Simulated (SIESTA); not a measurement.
# Energy of Sn along an even scaling of the cell

System: Sn (Immm, 1 atom in the cell).
Method: Kohn-Sham DFT of a periodic cell, PBEsol, PseudoDojo 0.4 standard, converted to PSML, no spin polarisation (SIESTA 5.4.2).

The 7 runs differ only in the geometry, by an even scaling of the cell at fixed fractional positions. The structure derives from a Materials Project entry.

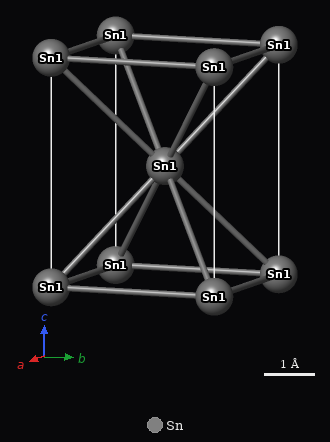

Figure 1. The structure of run 4 (ball-and-stick view of the cell 2 times as large as that of the calculation, set on its symmetry axes, seen slightly off an axis; atoms are numbered from 1 in the order of the input). An atom can appear more than once, as a periodic image.

## Input of run 4
```
SystemName                      Sn
SystemLabel                     Sn
NumberOfSpecies                 1
NumberOfAtoms                   1
%block ChemicalSpeciesLabel
  1  50 Sn
%endblock ChemicalSpeciesLabel

LatticeConstant                 1.0 Ang
%block LatticeVectors
    -1.7265390000     1.7755470000     2.3383420000
     1.7265390000    -1.7755470000     2.3383420000
     1.7265390000     1.7755470000    -2.3383420000
%endblock LatticeVectors
AtomicCoordinatesFormat         Fractional
%block AtomicCoordinatesAndAtomicSpecies
     0.0000000000     0.0000000000     0.0000000000  1  Sn
%endblock AtomicCoordinatesAndAtomicSpecies

%block kgrid.MonkhorstPack
   11   0   0  0.0
    0  11   0  0.0
    0   0  11  0.0
%endblock kgrid.MonkhorstPack
XC.Functional                   GGA
XC.Authors                      PBEsol
PAO.BasisSize                   DZP
PAO.EnergyShift                 0.003 Ry
Mesh.Cutoff                     500 Ry
OccupationFunction              FD
ElectronicTemperature           0.05 eV
MaxSCFIterations                120
SCF.MustConverge                false
SCF.Mixer.Method                Pulay
SCF.Mixer.Weight                0.25
SCF.Mixer.History               8
SCF.DM.Tolerance                5.0e-05
SCF.H.Tolerance                 1.0e-03 eV
WriteForces                     true
Charge.Mulliken                 end
%block PAO.Basis
  Sn 4
  n=5 0 2
    6.406 0.000
  n=5 1 2
    8.599 0.000
  n=4 2 2
    3.767 0.000
  n=5 2 1
    8.599
%endblock PAO.Basis
```

Command:
```bash
siesta Sn.fdf > Sn.out 2>&1
```

Run 6 differs from it as follows:
```diff
-    -1.7265390000     1.7755470000     2.3383420000
-     1.7265390000    -1.7755470000     2.3383420000
-     1.7265390000     1.7755470000    -2.3383420000
+    -1.7492592239     1.7989121400     2.3691131866
+     1.7492592239    -1.7989121400     2.3691131866
+     1.7492592239     1.7989121400    -2.3691131866
```

## Results, with one run withheld

| run | volume per atom (Å³) | free energy per atom, from the lowest run given (meV) | pressure (GPa) |
| --- | --- | --- | --- |
| 1 | 26.953 | 0.00 | 0.16 |
| 2 | 27.526 | 1.14 | −0.79 |
| 3 | 28.100 | 6.88 | −1.79 |
| 4 | 28.673 | 14.79 | −2.58 |
| 5 | 29.247 | 25.31 | −3.29 |
| 6 | 29.820 | ? | ? |
| 7 | 30.394 | 53.96 | −4.61 |

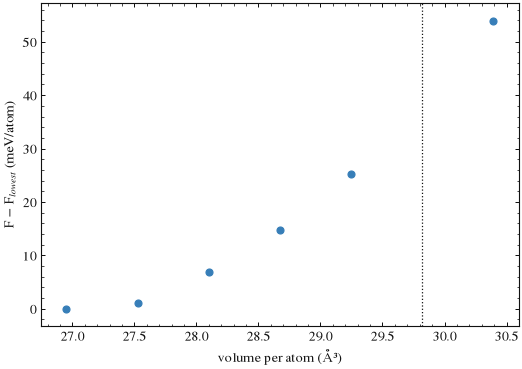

Figure 2. Free energy per atom of the runs given; the dotted line marks run 6.

Estimate the energy of run 6 from the others.

A cubic polynomial in V^(−2/3) (the Birch–Murnaghan form), fitted to the 6 runs given, misses them by at most 0.36 meV per atom. With x = V^(−2/3) − 0.10732 Å⁻², it reads F = 11.095 − 5832.6 x + 7.4581e+05 x² + 3.245e+06 x³ (meV per atom). At run 6 it gives 38.66 meV per atom, and the run itself gives 38.43. The slope of the fit gives a pressure −dF/dV of −3.98 GPa there, and the run prints −4.02 GPa. The fit has its minimum at 26.991 Å³ per atom, where V d²F/dV² gives 51 GPa. Cell shape and fractional positions are held, so this is the stiffness under even scaling; the relaxed bulk modulus wasn't computed.

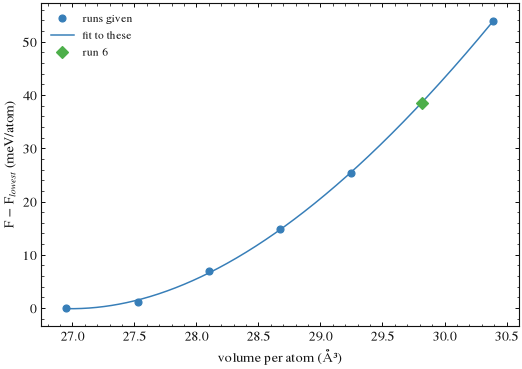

Figure 3. The fit and the withheld run.

## Some lines of the output (run 6)
```
[...]
outcell: Cell volume (Ang**3)        :     29.8202
stepf: Fermi-Dirac step function
siesta: Etot    =     -2139.257514
siesta: FreeEng =     -2139.260972
        iscf     Eharris(eV)        E_KS(eV)     FreeEng(eV)     dDmax    Ef(eV) dHmax(eV)
siesta: E_KS(eV) =            -2139.2936
siesta: E_KS - E_eggbox =     -2139.2936
siesta: Etot    =     -2139.293601
siesta: FreeEng =     -2139.296883
siesta:         Fermi =      -4.299585
siesta: Cell volume =         29.820157 Ang**3
    Orbital volume contribution        =           1.463147 eV
```

Notes: Points of doubt noted for this run: mulliken charges of long orbitals. With a small basis of atomic orbitals these values can differ much from converged plane-wave results.

Run times: 7 timed runs behind this (PBEsol single point) took 21 to 26 s of wall time each (median 24 s), on one thread of Arm Neoverse V2. The hosts were shared with other jobs, which can slow a run.
